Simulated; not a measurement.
**Molecular dynamics of SiI3 (part 3 of 4)**

SiI3 (16 atoms in the cell); DFT PBE+D3(BJ), scalar-relativistic, plane waves, PAW, no spin polarisation; cutoff 420 eV, 2×1×1 k-mesh, Fermi–Dirac smearing of 0.1551 eV. The structure derives from an entry of the Crystallography Open Database. Some settings of this run were made unusual or wrong on purpose.

Geometry of the input (Å; fractional positions):
```
-3.6419  -6.3079  0.0000
-3.6419  2.1026  7.5495
-7.2837  4.2052  -7.5495
Si 0.5000  0.3950  0.5525
Si -0.0000  0.8950  0.0525
Si 0.5000  0.6050  0.4475
Si -0.0000  0.1050  0.9475
I  0.6767  0.8255  0.0828
I  0.1767  0.3255  0.5828
I  0.1661  0.6683  0.9256
I  0.6661  0.1683  0.4256
I  0.6572  0.4915  0.7489
I  0.1572  0.9915  0.2489
I  0.3233  0.1745  0.9172
I  0.8233  0.6745  0.4172
I  0.8339  0.3317  0.0744
I  0.3339  0.8317  0.5744
I  0.3428  0.5084  0.2511
I  0.8428  0.0085  0.7511
```

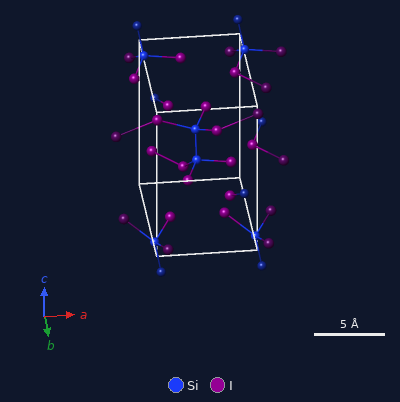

Fig. 1: The geometry at step 19 of the log (ball-and-stick view of the cell of the calculation, seen at an oblique angle; neighbours outside the cell are drawn fainter).

**Trajectory as extended XYZ, continued**
```
16
Lattice="-3.6419 -6.3079 0.0000 -3.6419 2.1026 7.5495 -7.2837 4.2052 -7.5495" Properties=species:S:1:pos:R:3:forces:R:3 step=11 time_fs=132.0 energy=-92705.35961 temperature=852.6 pressure_GPa=1.73
Si   -7.7306   -0.0538   -1.0525    3.0838   0.8201   1.0188
Si   -3.7707    1.9726    6.1859    2.9516   1.2533   1.7535
Si   -7.3672    0.0868    1.3513    0.4784  -1.7752  -1.4405
Si   -7.1634    4.0604   -6.4789   -1.9344  -0.7101  -0.6807
I    -6.2458   -2.2857    5.1477   -0.0862  -0.7243   0.3660
I    -6.0848    1.6698   -2.0598   -0.3236   0.1813   0.2837
I    -9.8491    4.1277   -1.4273    0.4633  -0.7801  -0.9159
I    -6.3961   -1.9406   -1.7524   -0.0194  -0.8804  -0.1222
I    -9.7215    0.4711   -2.0212   -2.1698  -0.0041  -0.6949
I    -5.9087    2.1225    5.5256   -2.8314   0.0114  -0.6714
I    -8.8555    2.1703   -5.6820    0.7988   0.6778  -0.4782
I    -8.6259   -2.0706    1.8091    0.3855   0.5901   0.1878
I    -4.4309   -4.4819    2.0921   -0.3802   0.7057   0.3688
I    -7.9913    2.0626    2.3571   -1.5099   1.3035   0.8156
I    -4.9268    0.2793    1.7707   -0.0032  -0.7685  -0.1818
I    -8.6304   -2.6970   -5.6922    1.0967   0.0994   0.3913
16
Lattice="-3.6419 -6.3079 0.0000 -3.6419 2.1026 7.5495 -7.2837 4.2052 -7.5495" Properties=species:S:1:pos:R:3:forces:R:3 step=12 time_fs=144.0 energy=-92705.89396 temperature=1340.7 pressure_GPa=1.62
Si   -7.7212   -0.0341   -1.0317    2.9316   0.9977   0.5504
Si   -3.6590    2.1352    6.2293    0.1767  -0.5879   0.3633
Si   -7.3426    0.1074    1.2995    0.0787  -1.2392  -0.8403
Si   -7.1977    3.9595   -6.5538   -1.2998   0.1701   0.8101
I    -6.2841   -2.3002    5.0952    0.4708   0.1784   0.0299
I    -6.0799    1.6990   -2.0494   -0.3268   0.0778   0.2943
I    -9.8223    4.1230   -1.3932    0.0454   0.0869  -0.8587
I    -6.4567   -1.9451   -1.7291    0.1313  -0.9676  -0.2091
I    -9.6977    0.4794   -2.0400   -2.1808   0.0206  -0.7096
I    -5.9438    2.1323    5.4826   -0.3730  -0.0911   0.1419
I    -8.8642    2.1746   -5.7029    0.6456   0.4665  -0.5617
I    -8.6294   -1.9874    1.7646    0.1950   0.2286   0.2777
I    -4.4500   -4.4988    2.0871   -0.0976   0.0704   0.0275
I    -8.0098    2.0688    2.3603   -1.2755   0.9223   0.5994
I    -4.9532    0.2014    1.7568    0.3675  -0.6309  -0.1109
I    -8.6357   -2.7462   -5.6790    0.5109   0.2976   0.1958
16
Lattice="-3.6419 -6.3079 0.0000 -3.6419 2.1026 7.5495 -7.2837 4.2052 -7.5495" Properties=species:S:1:pos:R:3:forces:R:3 step=13 time_fs=156.0 energy=-92705.62888 temperature=1314.1 pressure_GPa=1.63
Si   -7.5665    0.0235   -0.9772    0.3261   1.4266  -2.4950
Si   -3.5619    2.2833    6.2901   -1.5139  -2.4334  -0.2165
Si   -7.2995    0.0444    1.1842   -0.4142   0.7287   2.1854
Si   -7.3166    3.8607   -6.6125    0.3738   0.7565   1.9389
I    -6.3256   -2.3042    5.0485    1.1127   1.3636  -0.6544
I    -6.0671    1.7447   -2.0367   -0.1042   0.1512   0.2503
I    -9.7994    4.1162   -1.3538   -0.2206   0.6913  -0.7545
I    -6.5365   -1.9670   -1.7143    0.4314  -1.1948  -0.3687
I    -9.6848    0.5064   -2.0469   -0.4510  -0.3235   0.2079
I    -5.9739    2.1288    5.4464    0.7762   0.0020   0.5260
I    -8.8780    2.1833   -5.7116    0.1472  -0.0587  -0.4201
I    -8.6316   -1.9040    1.7250   -0.1930  -0.4075   0.3581
I    -4.4719   -4.5041    2.0760   -0.0438  -0.2343  -0.1033
I    -8.0324    2.0973    2.3586   -0.5916  -0.5405  -0.3202
I    -4.9835    0.1130    1.7514    0.9180  -0.5179   0.0264
I    -8.6306   -2.8056   -5.6659   -0.5530   0.5906  -0.1605
16
Lattice="-3.6419 -6.3079 0.0000 -3.6419 2.1026 7.5495 -7.2837 4.2052 -7.5495" Properties=species:S:1:pos:R:3:forces:R:3 step=14 time_fs=168.0 energy=-92705.37860 temperature=1476.9 pressure_GPa=1.88
Si   -7.3973    0.1511   -1.0238   -1.1510   0.1957  -1.7250
Si   -3.5314    2.3015    6.3412   -1.5040  -2.2021  -0.6738
Si   -7.2865    0.0295    1.1719   -0.8339   1.4076   1.6622
Si   -7.4085    3.8015   -6.5976    1.2819   1.3959   1.8186
I    -6.3728   -2.2973    4.9889    0.9784   1.0658  -0.3899
I    -6.0571    1.8022   -2.0338    0.7887   0.9984  -0.3520
I    -9.7805    4.1211   -1.3193   -0.2777   0.7116  -0.8048
I    -6.6221   -1.9980   -1.6970    0.4737  -0.8530  -0.3810
I    -9.6548    0.5406   -2.0381    0.0894  -0.3225   0.4043
I    -5.9711    2.1188    5.4217    0.9128  -0.0250   0.6228
I    -8.9023    2.1756   -5.7053   -0.3461  -0.5954  -0.1302
I    -8.6480   -1.8311    1.7012   -0.5825  -0.9042   0.4584
I    -4.4976   -4.5043    2.0663   -0.0436  -0.3802  -0.1019
I    -8.0405    2.1294    2.3478   -0.3379  -0.8614  -0.4784
I    -5.0140    0.0142    1.7558    1.4848  -0.4415   0.2611
I    -8.6340   -2.8708   -5.6652   -0.9330   0.8103  -0.1902
16
Lattice="-3.6419 -6.3079 0.0000 -3.6419 2.1026 7.5495 -7.2837 4.2052 -7.5495" Properties=species:S:1:pos:R:3:forces:R:3 step=16 time_fs=192.0 energy=-92705.77195 temperature=1861.6 pressure_GPa=2.19
Si   -7.3390    0.2961   -1.1826   -0.8476  -0.9609   1.2310
Si   -3.6143    2.1027    6.3200   -0.0486   0.4735   0.2232
Si   -7.3313    0.2594    1.2288    0.1057  -1.3179  -1.3159
Si   -7.3771    3.9179   -6.3578    0.4773  -0.4696  -0.9422
I    -6.4727   -2.2403    4.8499    0.4430  -0.6619   0.8860
I    -6.0086    1.9789   -2.0764    1.0009   0.9269  -0.5548
I    -9.7400    4.1651   -1.3000    0.0944  -0.2704  -1.2387
I    -6.7997   -2.0339   -1.6469    0.6448  -0.0539  -0.4045
I    -9.5923    0.6184   -2.0003   -0.6680  -0.1458  -0.0507
I    -5.8822    2.1199    5.4029   -0.3344  -0.3380   0.2635
I    -8.9547    2.1283   -5.7180    0.2179   0.0686  -0.2000
I    -8.6990   -1.7363    1.6702   -0.2659  -0.0790   0.2545
I    -4.4985   -4.5444    2.0451   -0.5599   1.1920   0.8049
I    -8.0395    2.1718    2.3372   -0.7149   0.6572   0.6114
I    -5.0351   -0.2406    1.7709    0.6757  -0.1378   0.1415
I    -8.6984   -2.9811   -5.6895   -0.2204   1.1168   0.2908
16
Lattice="-3.6419 -6.3079 0.0000 -3.6419 2.1026 7.5495 -7.2837 4.2052 -7.5495" Properties=species:S:1:pos:R:3:forces:R:3 step=17 time_fs=204.0 energy=-92704.86898 temperature=1416.1 pressure_GPa=2.32
Si   -7.4469    0.2125   -1.1720    1.5207   1.2189   0.4182
Si   -3.6619    2.0254    6.3392    0.5901   1.5847   0.6987
Si   -7.3387    0.3467    1.1818    0.7495  -2.4715  -0.8179
Si   -7.3148    4.0302   -6.2539    0.2628  -3.0609  -2.2338
I    -6.5193   -2.2180    4.7786    0.4560  -0.9360   1.1165
I    -5.9521    2.0984   -2.1162   -0.5461  -0.9770   0.4038
I    -9.7167    4.2091   -1.3237    0.4219  -0.8344  -1.2393
I    -6.8783   -2.0520   -1.6213    0.8480  -0.4334  -0.5265
I    -9.5869    0.6643   -1.9640   -1.6703   0.0327  -0.4580
I    -5.8409    2.1325    5.4054   -1.1962  -0.4384  -0.0026
I    -8.9825    2.0911   -5.7267    0.7165   0.6836  -0.2659
I    -8.7328   -1.6942    1.6706   -0.1257   0.2279   0.1762
I    -4.5023   -4.5604    2.0496   -1.3420   3.0364   1.5993
I    -8.0418    2.1886    2.3454   -0.7155   0.9268   0.8754
I    -5.0162   -0.3607    1.7621   -0.1161   0.2342  -0.1357
I    -8.7073   -3.0136   -5.6866    0.1464   1.2064   0.3918
16
Lattice="-3.6419 -6.3079 0.0000 -3.6419 2.1026 7.5495 -7.2837 4.2052 -7.5495" Properties=species:S:1:pos:R:3:forces:R:3 step=18 time_fs=216.0 energy=-92704.59798 temperature=1166.3 pressure_GPa=1.82
Si   -7.4889    0.1758   -1.1388    1.8389   1.6760  -0.4127
Si   -3.6567    2.0316    6.3968    0.4955   1.5372  -0.0904
Si   -7.2855    0.3171    1.1413    0.3219  -1.3568   0.6053
Si   -7.2378    4.0165   -6.2833   -0.9564  -1.7188  -1.1937
I    -6.5571   -2.2059    4.7096    0.5231  -0.9333   1.2884
I    -5.8940    2.2018   -2.1517   -1.0744  -1.5401   0.7109
I    -9.6983    4.2238   -1.3558    0.3921  -0.6804  -1.1152
I    -6.9380   -2.0703   -1.6077    0.9885  -0.4741  -0.5992
I    -9.6038    0.7089   -1.9305   -1.6212   0.0531  -0.4622
I    -5.8219    2.1408    5.3950   -1.0523  -0.4939   0.1548
I    -9.0066    2.0473   -5.7455    0.9488   0.8834  -0.3482
I    -8.7648   -1.6545    1.6704   -0.0771   0.1753   0.1590
I    -4.5172   -4.5396    2.0654   -0.7613   1.5541   1.0315
I    -8.0576    2.2104    2.3617   -0.1484  -0.2596   0.1894
I    -4.9845   -0.4584    1.7382   -0.2357   0.3829  -0.2156
I    -8.6949   -3.0292   -5.6560    0.4180   1.1951   0.2979
16
Lattice="-3.6419 -6.3079 0.0000 -3.6419 2.1026 7.5495 -7.2837 4.2052 -7.5495" Properties=species:S:1:pos:R:3:forces:R:3 step=19 time_fs=228.0 energy=-92704.53365 temperature=1221.0 pressure_GPa=1.12
Si   -7.4634    0.2200   -1.1192    1.3005   1.3778  -0.8187
Si   -3.6299    2.1067    6.4324    0.4073   0.7580  -1.6922
Si   -7.2013    0.2368    1.1665   -0.6492  -0.0296   0.8694
Si   -7.2121    3.9003   -6.3959   -1.6171   0.0895   0.9318
I    -6.5794   -2.2101    4.6492    0.5850  -0.8083   1.4201
I    -5.8444    2.2900   -2.1839   -1.3645  -1.7894   0.8964
I    -9.6865    4.2041   -1.3943   -0.0073   0.1435  -0.8361
I    -6.9871   -2.0878   -1.6007    0.9914   0.1223  -0.5371
I    -9.6437    0.7491   -1.9073   -0.7789  -0.1763  -0.1524
I    -5.8150    2.1548    5.3676   -0.6458  -0.5201   0.4135
I    -9.0053    2.0040   -5.7845    0.9615   0.8116  -0.4427
I    -8.7855   -1.6193    1.6851   -0.0804  -0.0101   0.1778
I    -4.5443   -4.5075    2.0745    0.0609  -0.3229   0.1934
I    -8.0824    2.2400    2.3855    0.3942  -1.2385  -0.3346
I    -4.9590   -0.5369    1.7071    0.2201   0.3010  -0.0663
I    -8.6795   -3.0292   -5.6073    0.2223   1.2916  -0.0225
16
Lattice="-3.6419 -6.3079 0.0000 -3.6419 2.1026 7.5495 -7.2837 4.2052 -7.5495" Properties=species:S:1:pos:R:3:forces:R:3 step=20 time_fs=240.0 energy=-92704.41838 temperature=1019.8 pressure_GPa=0.50
Si   -7.3767    0.3415   -1.1531    0.5263   0.6265  -0.2010
Si   -3.6080    2.1986    6.3680    0.6673  -0.0287  -1.1979
Si   -7.1693    0.1546    1.2481   -0.7349   1.1280  -0.2706
Si   -7.2436    3.7862   -6.4527   -1.1730   0.8751   0.9175
I    -6.5830   -2.2256    4.6045    0.6857  -0.6017   1.3844
I    -5.8047    2.3521   -2.2015   -1.4899  -1.8652   1.0072
I    -9.6857    4.1769   -1.4392   -0.2713   0.7739  -0.6070
I    -7.0217   -2.0998   -1.5921    0.9952   0.9022  -0.4685
I    -9.6917    0.7774   -1.9060    0.1467  -0.3892   0.1203
I    -5.8036    2.1715    5.3518   -0.7967  -0.5326   0.3446
I    -8.9871    1.9619   -5.8331    0.8020   0.5871  -0.4056
I    -8.7847   -1.5820    1.6945   -0.4637  -0.5220   0.2938
I    -4.5796   -4.4881    2.0925    0.3026  -0.9742  -0.1260
I    -8.0933    2.2685    2.4100    0.6391  -1.6223  -0.4828
I    -4.9216   -0.6079    1.6742    0.3950   0.2638   0.0666
I    -8.6688   -3.0168   -5.5629   -0.2304   1.3791  -0.3750
16
Lattice="-3.6419 -6.3079 0.0000 -3.6419 2.1026 7.5495 -7.2837 4.2052 -7.5495" Properties=species:S:1:pos:R:3:forces:R:3 step=22 time_fs=264.0 energy=-92703.80631 temperature=1068.6 pressure_GPa=0.28
Si   -7.0919    0.6213   -1.2579   -2.0338  -1.7380   1.2596
Si   -3.4622    2.3466    6.0869   -0.3393  -2.1371   1.7865
Si   -7.1935    0.2399    1.3428    0.5660   0.1322  -1.2953
Si   -7.3278    3.7457   -6.4414   -0.1955   1.5253  -0.5411
I    -6.5259   -2.2678    4.5450    1.1652   0.7704   0.0056
I    -5.7509    2.3782   -2.1913   -0.4803  -0.6010   0.2383
I    -9.7121    4.1564   -1.5464   -0.2153   1.0250  -0.5897
I    -7.0358   -2.0700   -1.6147    1.2081   1.6577  -0.3397
I    -9.7141    0.8030   -1.8979    1.1397  -0.2764   0.2321
I    -5.8017    2.2028    5.3959   -0.5763  -0.4039   0.2598
I    -8.9318    1.8615   -5.9500    0.4713   0.3365  -0.1779
I    -8.8146   -1.5521    1.6871   -0.1596  -0.1716   0.1376
I    -4.6420   -4.5212    2.1414    0.2554  -1.0477  -0.2105
I    -8.0641    2.2800    2.4506    0.3733  -0.9355  -0.2492
I    -4.8376   -0.7294    1.6236   -0.6371   0.7272   0.0515
I    -8.6730   -2.9483   -5.5121   -0.5416   1.1371  -0.5675
16
Lattice="-3.6419 -6.3079 0.0000 -3.6419 2.1026 7.5495 -7.2837 4.2052 -7.5495" Properties=species:S:1:pos:R:3:forces:R:3 step=23 time_fs=276.0 energy=-92704.12581 temperature=1189.2 pressure_GPa=-0.05
Si   -7.0543    0.6161   -1.2465   -2.2061  -1.8803   1.2044
Si   -3.3735    2.2956    6.0601   -1.2699  -1.3947   1.4173
Si   -7.1511    0.2648    1.3198    0.3006  -0.4697  -1.0787
Si   -7.3452    3.8313   -6.5103    0.0029   0.8317  -0.2029
I    -6.4808   -2.2672    4.5192    0.9922   0.4490   0.2380
I    -5.7431    2.3665   -2.1769   -0.3260  -0.4077   0.0883
I    -9.7601    4.1601   -1.6180    0.0647   0.6096  -0.5698
I    -7.0250   -2.0490   -1.6613    1.2003   1.6805  -0.2243
I    -9.6950    0.8061   -1.9018    1.1681  -0.2323   0.2704
I    -5.8229    2.2284    5.4224    0.1595  -0.3144   0.4168
I    -8.9146    1.8136   -6.0214    0.6753   0.7110  -0.2556
I    -8.8321   -1.5535    1.7017    0.2368   0.2084  -0.0049
I    -4.6465   -4.5602    2.1724    0.1557  -0.8971  -0.2789
I    -8.0257    2.2528    2.4889    0.3006  -0.6687  -0.3011
I    -4.8040   -0.7965    1.6076   -0.7497   0.8669  -0.0181
I    -8.6825   -2.8790   -5.4996   -0.7050   0.9080  -0.7010
16
Lattice="-3.6419 -6.3079 0.0000 -3.6419 2.1026 7.5495 -7.2837 4.2052 -7.5495" Properties=species:S:1:pos:R:3:forces:R:3 step=24 time_fs=288.0 energy=-92704.69297 temperature=1641.4 pressure_GPa=-0.24
Si   -7.1355    0.5131   -1.1778   -1.0670  -0.5730  -0.3033
Si   -3.3515    2.1765    6.1387   -1.6169   1.0574  -0.2276
Si   -7.0799    0.2484    1.2256   -0.3311  -0.5012   0.2901
Si   -7.3643    3.9795   -6.5880    0.3689  -0.4422   0.6571
I    -6.4297   -2.2471    4.4949    0.5981  -0.6216   1.1288
I    -5.7348    2.3437   -2.1826   -1.0062  -1.2375   0.6103
I    -9.8140    4.1717   -1.6935    0.4983  -0.3751  -0.5261
I    -6.9933   -2.0267   -1.7163    1.0562   1.4601  -0.0935
I    -9.6639    0.8023   -1.9193    1.0056  -0.2876   0.3554
I    -5.8428    2.2716    5.4383    0.5674  -0.3231   0.5613
I    -8.8944    1.7890   -6.0942    0.8267   1.0731  -0.3138
I    -8.8384   -1.5459    1.7197    0.4980   0.3893  -0.1725
I    -4.6221   -4.5876    2.1964   -0.1450  -0.4500  -0.1725
I    -7.9816    2.2283    2.5315    0.4506  -0.8968  -0.6993
I    -4.7639   -0.8570    1.5833   -0.7742   0.9678  -0.1821
I    -8.6859   -2.7908   -5.4942   -0.9294   0.7604  -0.9120
16
Lattice="-3.6419 -6.3079 0.0000 -3.6419 2.1026 7.5495 -7.2837 4.2052 -7.5495" Properties=species:S:1:pos:R:3:forces:R:3 step=25 time_fs=300.0 energy=-92704.14778 temperature=1717.4 pressure_GPa=0.31
Si   -7.2892    0.3619   -1.0844    0.0514   0.8547  -2.8150
Si   -3.3806    2.1129    6.2262   -1.5477   2.1984  -1.5331
Si   -7.0694    0.1956    1.1107   -0.2670  -0.3599   2.9908
Si   -7.4172    4.1420   -6.6096    1.2113  -2.3855   0.8249
I    -6.3602   -2.2292    4.4888    0.3626  -0.9866   1.4086
I    -5.7278    2.2928   -2.2087   -1.4577  -1.6914   0.9531
I    -9.8528    4.1832   -1.7667    0.6735  -0.8021  -0.4379
I    -6.9615   -1.9948   -1.7620    0.9115   0.7708  -0.0979
I    -9.6254    0.7964   -1.9549    0.4565  -0.3015   0.3576
I    -5.8644    2.3247    5.4625    0.7418  -0.3148   0.6480
I    -8.8733    1.7702   -6.1510    0.8091   1.2601  -0.2657
I    -8.8420   -1.5250    1.7318    0.4460   0.2427  -0.2447
I    -4.5761   -4.6103    2.2094   -0.9552   0.9321   0.6769
I    -7.9483    2.2013    2.5676    0.5320  -1.0912  -1.0759
I    -4.7331   -0.9147    1.5398   -0.9009   1.0553  -0.3601
I    -8.6957   -2.6877   -5.4788   -1.0672   0.6189  -1.0295
16
Lattice="-3.6419 -6.3079 0.0000 -3.6419 2.1026 7.5495 -7.2837 4.2052 -7.5495" Properties=species:S:1:pos:R:3:forces:R:3 step=26 time_fs=312.0 energy=-92704.22105 temperature=1643.2 pressure_GPa=0.73
Si   -7.4610    0.2397   -1.1116    1.6820   1.5998  -0.8186
Si   -3.4506    2.1706    6.2347   -0.8733   1.1120  -1.9709
Si   -7.1205    0.0798    1.1636    0.5264   0.8822   1.2940
Si   -7.4218    4.1764   -6.6107    1.4956  -2.9942   0.5297
I    -6.2784   -2.2229    4.5061    0.1924  -0.9385   1.3691
I    -5.7459    2.2228   -2.2281   -1.4294  -1.6340   0.9128
I    -9.8669    4.1882   -1.8412    0.2578   0.2624  -0.1159
I    -6.9376   -1.9626   -1.8084    0.9129  -0.3487  -0.4504
I    -9.5842    0.7969   -1.9983   -0.9637  -0.0530  -0.1618
I    -5.8915    2.3726    5.4821    0.6903  -0.2267   0.6052
I    -8.8635    1.7523   -6.2118    0.8232   1.3012  -0.2099
I    -8.8298   -1.5005    1.7177   -0.4875  -0.7524   0.1896
I    -4.5338   -4.6305    2.2293   -1.3628   1.5529   1.1078
I    -7.9359    2.1646    2.5984    0.4315  -1.0987  -1.0495
I    -4.7221   -0.9560    1.4836   -0.9779   0.9766  -0.2219
I    -8.7189   -2.5821   -5.4691   -0.9174   0.3592  -1.0095
16
Lattice="-3.6419 -6.3079 0.0000 -3.6419 2.1026 7.5495 -7.2837 4.2052 -7.5495" Properties=species:S:1:pos:R:3:forces:R:3 step=28 time_fs=336.0 energy=-92704.65031 temperature=2317.7 pressure_GPa=1.36
Si   -7.4400    0.2407   -1.2271    1.5357   1.6826   1.5854
Si   -3.7152    2.3604    6.0182    3.2122  -0.9470   0.9210
Si   -7.1468   -0.0278    1.3518    1.7986   2.1610  -1.7703
Si   -7.2249    3.9074   -6.5690   -1.8571   0.6328  -1.0009
I    -6.1136   -2.2016    4.5298   -0.3218  -0.6816   1.0649
I    -5.8449    2.0615   -2.2310   -0.6655  -0.9122   0.5522
I    -9.8540    4.2465   -2.0037   -0.4929   1.2609   0.0433
I    -6.8665   -1.8972   -1.9646    0.8285  -1.2290  -0.6603
I    -9.5461    0.7935   -2.0955   -1.3364   0.0567  -0.2945
I    -5.9318    2.4603    5.5104   -2.0450   0.1042  -0.2424
I    -8.8212    1.7686   -6.3607    0.8904   0.8958   0.0422
I    -8.8286   -1.5047    1.7132   -1.8800  -2.1200   0.5907
I    -4.5305   -4.6376    2.2935   -0.3827  -0.6496  -0.5392
I    -7.9328    2.0524    2.6297    0.2485  -0.6679  -0.6974
I    -4.7361   -0.9964    1.3236   -0.8654   0.8422   0.2683
I    -8.7809   -2.3742   -5.4807    1.3330  -0.4288   0.1371
```

The PBE+D3(BJ) dynamics run behind this (16 atoms in its input) took 78 s of wall time on 4 threads (processor not recorded). Command: `dft run input.yaml --threads 4 --pin off --max-ram 5120MiB --backend cpu --events-out ev --progress --plain --runs-dir out`. The program was a development build.
